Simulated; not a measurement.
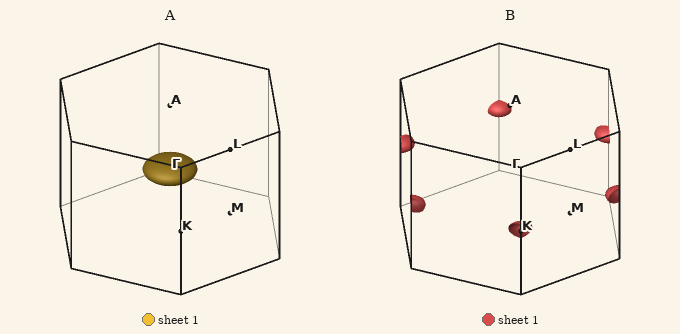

Constant-energy surfaces of YN in space group P6_3/mmc near its two band edges (0.20 eV into the valence band, 0.10 eV into the conduction band), in unknown order.

Level of theory: DFT PBE, scalar-relativistic, plane waves, PAW; levels and slopes on a dense k mesh at the converged density. No spin polarisation. Mesh 30×30×22, interpolated with the band slopes. Unrelaxed database geometry. The cell comes from a database of computed structures, not from a measurement.

Masses come from a second pass at points close to the extrema; at the energies drawn a band may no longer be parabolic.

Which panel shows the holes and which the electrons?

A shows the valence band (holes), B the conduction band (electrons).

Describe the extrema and the gap.

Valence band (extrema up to 0.20 eV from the edge): one maximum at Γ, principal masses 0.17, 0.95 and 0.95 mₑ. Band 16 forms the valence edge.
Conduction band (extrema up to 0.10 eV from the edge): two equivalent minima at K, principal masses 0.19, 0.58 and 0.58 mₑ. Band 17 forms the conduction edge.
The gap is indirect, 0.74 eV at this level of theory, which underestimates gaps and can reorder valleys that lie close.

Spin-orbit coupling, left out here, can change the gap, its kind, the place of the band edges and the masses, since the compound holds Y.

Cost: 70 s on 1 thread of Arm Neoverse V1, with other jobs on the host, peak memory 0.95 GiB.
